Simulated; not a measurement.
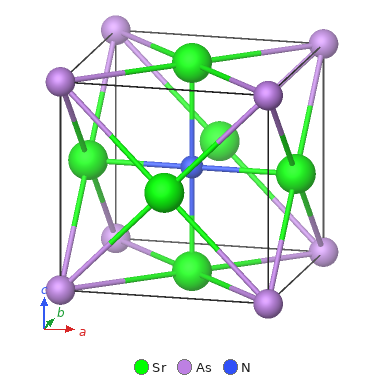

System: Sr₃AsN, space group Pm-3m (No. 221). The picture shows the cell.

Structure:
```yaml
crystal:
  lattice:
    - [5.08715, 0.00000, 0.00000]
    - [0.00000, 5.08715, 0.00000]
    - [0.00000, 0.00000, 5.08715]
  atoms:
    - { symbol: Sr, position: [0.00000, 0.50000, 0.50000] }
    - { symbol: Sr, position: [0.50000, 0.00000, 0.50000] }
    - { symbol: Sr, position: [0.50000, 0.50000, 0.00000] }
    - { symbol: As, position: [0.00000, 0.00000, 0.00000] }
    - { symbol: N, position: [0.50000, 0.50000, 0.50000] }
```

How it was computed, with an electronic-structure code: Born effective charges by linear response at the zone centre, in units of the proton charge, Cartesian axes of the given cell; DFT, PBE, plane waves, PAW. Level: PBE, no spin polarisation.

periodic directions 3; potentials PAW; wave cutoff 420 eV; k mesh 4×4×4.

Describe the result: the mean Born effective charge of each atom. The cases: Sr 1; Sr 2; Sr 3; As; N.

The largest in size is that of N, −4.48 e, and the charges add up to 0.00 e. The charges are isotropic.

```csv
atom,mean Born effective charge (e),Born charge xx (e),Born charge zz (e)
Sr 1,2.63,2.624,2.628
Sr 2,2.63,2.628,2.628
Sr 3,2.63,2.628,2.624
As,-3.40,-3.399,-3.399
N,-4.48,-4.480,-4.480
```

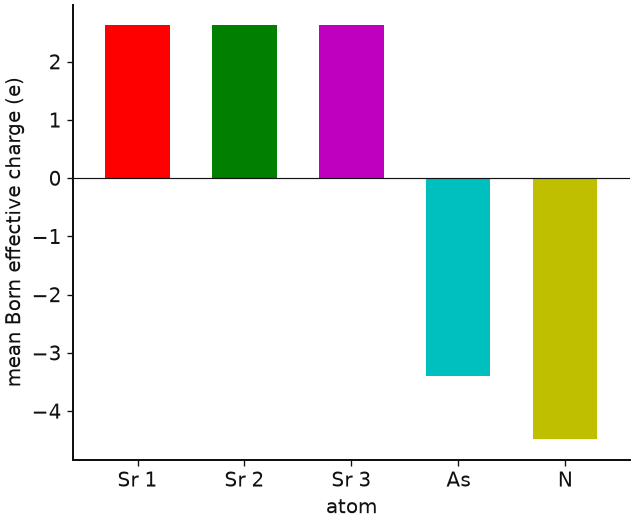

Cost: the run behind this (5 atoms in its input) needed 18 s of wall time on 4 threads of Arm Neoverse V2, with a peak memory of 0.67 GiB. Launch command: `dft run input.yaml --threads 4 --pin off --max-ram 5529MiB --backend cpu --events-out ev --progress --plain --runs-dir out`. The host was shared, so the time is rough. The program was a development build.
